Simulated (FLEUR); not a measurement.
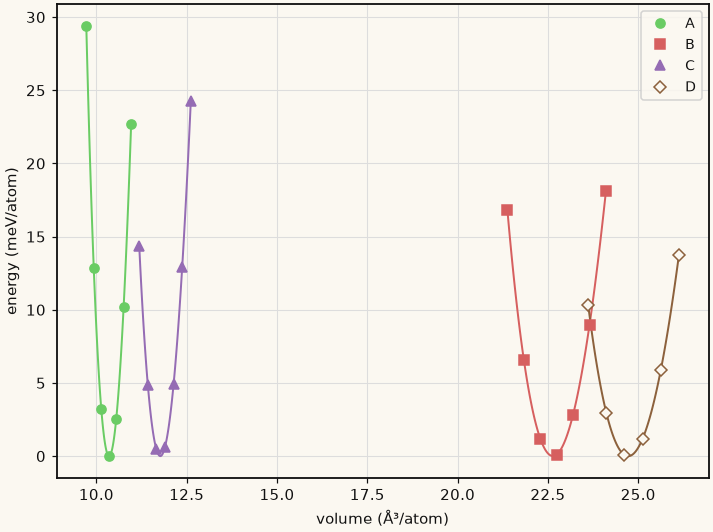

The picture above shows the energy against volume, with one curve for each compound, for CdS, GaAs, SiC and ZnO (all in space group P6_3mc (No. 186)). The labels are replaced by letters.

Computed with FLEUR MaX-R8.1 (later development tree): all-electron LAPW DFT, no spin polarisation; energies at scaled volumes of the given cell, shape and fractions fixed, counted from the fit's minimum, third-order Birch-Murnaghan fit. Level: PBEsol.

- occupations: Fermi–Dirac
- smearing width: 0.05 eV
- potentials: all electron

> Which letter stands for which compound?

A: SiC; B: GaAs; C: ZnO; D: CdS.

Caveats: the atomic fractions, and in a volume scan the shape, are frozen while scaling, which makes layered, chain and framework solids too stiff.
